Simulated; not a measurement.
# Two runs on Rh

System: Rh (P6₃/mmc, 2 atoms in the cell).
Method of the first run: Kohn-Sham DFT of a periodic cell, PBEsol, JTH PAW, no spin polarisation (unnamed code).

The structure derives from a Materials Project entry. Text and figures count atoms from 1; the logs count them from 0 in places.

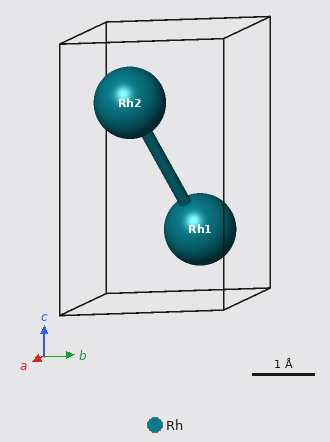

The structure as given in the input (ball-and-stick view of the cell of the calculation, seen slightly off an axis; atoms are numbered from 1 in the order of the input). Near neighbours in the crystal (not all of them lie inside the picture): Rh has 12 Rh at 2.74 to 2.75 Å.

### Input file, the first run
```yaml
crystal:
  lattice:
    - [2.7490655232, 0.0, 0.0]
    - [-1.3745327616, 2.3807605798, 0.0]
    - [0.0, 0.0, 4.4578175964]
  atoms:
    - { symbol: Rh, position: [0.3333333333, 0.6666666667, 0.25] }
    - { symbol: Rh, position: [0.6666666667, 0.3333333333, 0.75] }
hamiltonian:
  xc: pbesol
  pseudopotentials: { kind: paw, source: jth, xc_functional: pbe }
kpoints:
  mp_grid: { grid: [11, 11, 6] }
scf:
  occupations: { method: fermi_dirac, width: 0.05 }
output:
  forces: true
  stress: true
  eigenvalues: true
  write_density: true
  write_potential: true
  elf: true
  volumetric_format: npy
```

Command:
```bash
dft run input.yaml --threads 2 --pin off --max-ram 5632MiB --backend cpu --events-out ev --progress --plain --runs-dir out
```

Hardware: 2 threads of Intel Xeon @ 2.50GHz (Skylake/Cascade Lake), 64 GiB of memory available, shared host.

### Output, shortened to warnings, some set-up lines, iterations and results (the first run)
```
Warning: [file] the checks of this Rh dataset prove no rule for summing its radial tables, as where they were carried onto another mesh than they were made on, and Gregory's rule is taken, under which a leading mesh point left out moves its sums only by what lay on the interval it spanned. That does not make them correct, and they differ from Quantum ESPRESSO's on this file; a re-export a …
Basis set: ecut = 2100 eV, 6351 PW (Γ), exchange–correlation on 90×90×144 points (8 copies of the dense FFT grid, shifted against one another)
Symmetry: 24 space group operations
k-points: 64 of 726
Initial density: superposition of atomic densities (chi_scale 0.1, normalization cell)
[...]
SCF iter   1: F=—  HF=-12667.038459 eV  |F-HF|=—  |Δ(HF+E_count)|=         —  Δρ=1.15e-1  dr2=3.90e0  ethr=3.10e-3  ⟨swp⟩=9.1  Hψ=8918  notcnv=0
SCF iter   2: F=—  HF=-12666.272055 eV  |F-HF|=—  |Δ(HF+E_count)|=   7.66e-1  Δρ=6.86e-2  dr2=1.40e0  ethr=3.10e-3  ⟨swp⟩=2.5  Hψ=2589  notcnv=0
SCF iter   3: F=—  HF=-12665.850502 eV  |F-HF|=—  |Δ(HF+E_count)|=   4.22e-1  Δρ=4.09e-3  dr2=2.82e-3  ethr=3.10e-3  ⟨swp⟩=2.1  Hψ=2153  notcnv=0
SCF iter   4: F=—  HF=-12665.850854 eV  |F-HF|=—  |Δ(HF+E_count)|=   3.53e-4  Δρ=4.93e-4  dr2=3.13e-5  ethr=8.28e-6  ⟨swp⟩=2.2  Hψ=3023  notcnv=0
SCF iter   5: F=—  HF=-12665.850897 eV  |F-HF|=—  |Δ(HF+E_count)|=   4.33e-5  Δρ=3.19e-4  dr2=2.02e-5  ethr=9.21e-8  ⟨swp⟩=2.0  Hψ=2448  notcnv=0
SCF iter   6: F=—  HF=-12665.850890 eV  |F-HF|=—  |Δ(HF+E_count)|=   7.79e-6  Δρ=5.34e-5  dr2=4.46e-7  ethr=5.95e-8  ⟨swp⟩=2.2  Hψ=2042  notcnv=0
SCF iter   7: F=-12665.850889 eV  HF=-12665.850889 eV  |F-HF|=1.89e-10  |Δ(HF+E_count)|=   2.12e-7  Δρ=7.60e-6  dr2=4.15e-9  ethr=2.94e-10  ⟨swp⟩=12.1  Hψ=12497  notcnv=0
SCF 1 converged in 7 iterations: F = -12665.850889 eV  dr2 = 4.15e-9
SCF converged after 7 iterations
Free energy (F): -12665.850889 eV
Harris-Foulkes:  -12665.850889 eV  (|F-HF|=1.89e-10)
Internal energy: -12665.819803 eV  (E = F + TS)
E sigma→0 (E₀):  -12665.835346 eV
Entropy (-TS):   -0.031087 eV (-15.543 meV/atom)
Fermi energy:    21.100346 eV
--- Per-component energies (eV) ---
  E_band       = -209.202932
  E_kinetic    = 812.837095
  E_local      = -3876.093596  (includes V_loc(G=0)·N_el)
  E_nonlocal   = 1629.964007
  E_hartree    = 1067.528621
  E_xc         = -274.996323
  E_vxc        = -359.990474  (∫ρ·V_xc dr)
  E_paw        = -7106.688067  (= ΣΔE_a)
  E_vpaw       = -550.977609  (= ΣTr[D̂ρ^β])
  E_aug_tail   = 0.000049  (compensation charges beyond the density's cutoff)
  E_ewald      = -4918.922502
  E_core_change = 0.550913  (= ΣΔE_core)
  E_smearing   = -0.031087  (= −TS)
  E_closure    = -0.000000  (closes the sum)
  Σ components = -12665.850889   (vs F -12665.850889, Δ=0.00e0)
--- Forces (eV/Å), atoms counted from 1 ---
  atom   1  Rh    -0.00000000     0.00000000     0.00000000
  atom   2  Rh    -0.00000000    -0.00000000     0.00000000
  max |Σ_I F_I| component: 2.78e-17 eV/Å
--- Stress (GPa, compression-positive) ---
      -17.502656      -0.000000       0.000000
       -0.000000     -17.502656       0.000000
        0.000000       0.000000     -18.939596
  P = ⅓ Tr σ = -17.9816 GPa (-179.816 kbar)
```

The second run used a changed input.

### The two runs side by side

| quantity | the first run | the second run |
| --- | --- | --- |
| outcome | converged | converged |
| free energy per atom (eV) | −6332.9254 | −6338.6469 |
| energy per atom, smearing taken to zero (eV) | −6332.9177 | −6338.6391 |
| gap on the mesh (eV) | 0.00 | 0.00 |
| pressure (GPa) | −17.98 | −17.78 |
| largest force (eV/Å) | 0.000 | 0.000 |
| SCF iterations | 7 | 6 |
| irreducible k-points | 64 | 64 |
| plane waves at Γ | 6351 | 573 |
| wall time (shared host) | 11 s | 1.5 s |

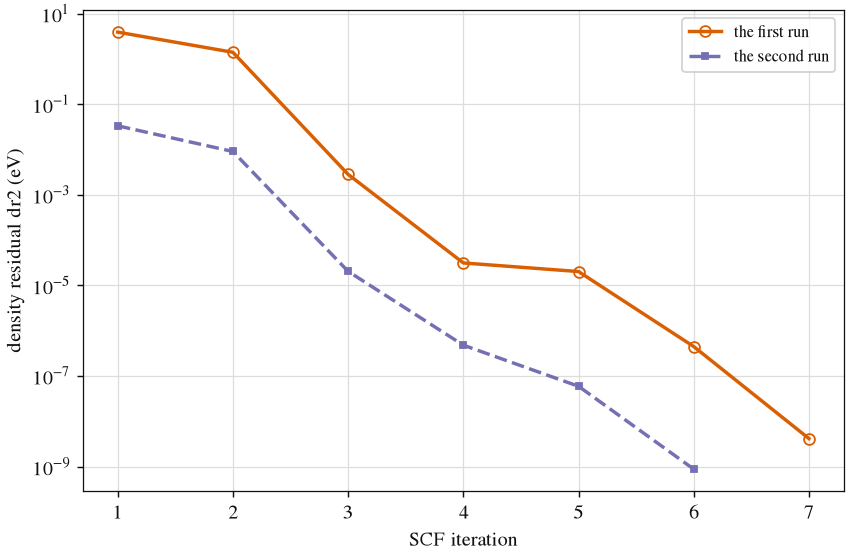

Convergence of the two runs: density residual dr2 against the SCF iteration. The first run takes 7 iterations in all, and the second run takes 6.

What was changed in the input?

The change (lines with − go, lines with + come):
```diff
-  pseudopotentials: { kind: paw, source: jth, xc_functional: pbe }
+  pseudopotentials: { kind: paw }
```

The total energies belong to different models, so their difference says nothing on which is more stable or more accurate. The pressure goes from −17.98 to −17.78 GPa. The SCF takes 6 iterations against 7. The default cutoff goes from 2100 to 420 eV with the change. The plane waves at Γ go from 6351 to 573. The two runs start from different initial densities, which also moves the count.

### Output, shortened to warnings, some set-up lines, iterations and results (the second run)
```
Basis set: ecut = 420 eV, 573 PW (Γ), exchange–correlation on 40×40×60 points (8 copies of the dense FFT grid, shifted against one another)
Symmetry: 24 space group operations
k-points: 64 of 726
Initial density: superposition of atomic densities (neutral atoms: chi_scale 0, normalization atom), corrected by the library's trained network
[...]
SCF iter   1: F=—  HF=-12677.301739 eV  |F-HF|=—  |Δ(HF+E_count)|=         —  Δρ=1.29e-2  dr2=3.33e-2  ethr=1.77e-3  ⟨swp⟩=4.9  Hψ=5350  notcnv=0
SCF iter   2: F=—  HF=-12677.296664 eV  |F-HF|=—  |Δ(HF+E_count)|=   5.08e-3  Δρ=6.73e-3  dr2=9.04e-3  ethr=9.79e-5  ⟨swp⟩=1.7  Hψ=1938  notcnv=0
SCF iter   3: F=—  HF=-12677.293804 eV  |F-HF|=—  |Δ(HF+E_count)|=   2.86e-3  Δρ=4.46e-4  dr2=2.04e-5  ethr=2.66e-5  ⟨swp⟩=2.0  Hψ=1964  notcnv=0
SCF iter   4: F=—  HF=-12677.293847 eV  |F-HF|=—  |Δ(HF+E_count)|=   4.29e-5  Δρ=7.78e-5  dr2=4.79e-7  ethr=6.00e-8  ⟨swp⟩=2.0  Hψ=1979  notcnv=0
SCF iter   5: F=-12677.293847 eV  HF=-12677.293847 eV  |F-HF|=3.32e-8  |Δ(HF+E_count)|=   5.08e-9  Δρ=2.57e-5  dr2=5.92e-8  ethr=1.41e-9  ⟨swp⟩=2.9  Hψ=2686  notcnv=0
SCF iter   6: F=-12677.293847 eV  HF=-12677.293847 eV  |F-HF|=2.18e-10  |Δ(HF+E_count)|=   1.70e-8  Δρ=2.95e-6  dr2=8.77e-10  ethr=1.74e-10  ⟨swp⟩=5.0  Hψ=7906  notcnv=0
SCF 1 converged in 6 iterations: F = -12677.293847 eV  dr2 = 8.77e-10
SCF converged after 6 iterations
Free energy (F): -12677.293847 eV
Harris-Foulkes:  -12677.293847 eV  (|F-HF|=2.18e-10)
Internal energy: -12677.262748 eV  (E = F + TS)
E sigma→0 (E₀):  -12677.278298 eV
Entropy (-TS):   -0.031099 eV (-15.549 meV/atom)
Fermi energy:    20.667421 eV
--- Per-component energies (eV) ---
  E_band       = -223.518077
  E_kinetic    = 1142.384277
  E_local      = -3272.343496  (includes V_loc(G=0)·N_el)
  E_nonlocal   = 712.960284
  E_hartree    = 1145.096039
  E_xc         = -439.431455
  E_vxc        = -553.532753  (∫ρ·V_xc dr)
  E_paw        = -7047.559964  (= ΣΔE_a)
  E_vpaw       = -543.181338  (= ΣTr[D̂ρ^β])
  E_aug_tail   = 0.001670  (compensation charges beyond the density's cutoff)
  E_ewald      = -4918.922502
  E_core_change = 0.552399  (= ΣΔE_core)
  E_smearing   = -0.031099  (= −TS)
  E_closure    = -0.000000  (closes the sum)
  Σ components = -12677.293847   (vs F -12677.293847, Δ=0.00e0)
--- Forces (eV/Å), atoms counted from 1 ---
  atom   1  Rh     0.00000000     0.00000000     0.00000000
  atom   2  Rh    -0.00000000    -0.00000000     0.00000000
  max |Σ_I F_I| component: 4.63e-18 eV/Å
--- Stress (GPa, compression-positive) ---
      -17.295012      -0.000000       0.000000
       -0.000000     -17.295012       0.000000
        0.000000       0.000000     -18.743340
  P = ⅓ Tr σ = -17.7778 GPa (-177.778 kbar)
```

For the first run: The cell is under a tension of 18.0 GPa at this level, so it is not at its volume of zero pressure. For the second run: The cell is under a tension of 17.8 GPa at this level, so it is not at its volume of zero pressure.
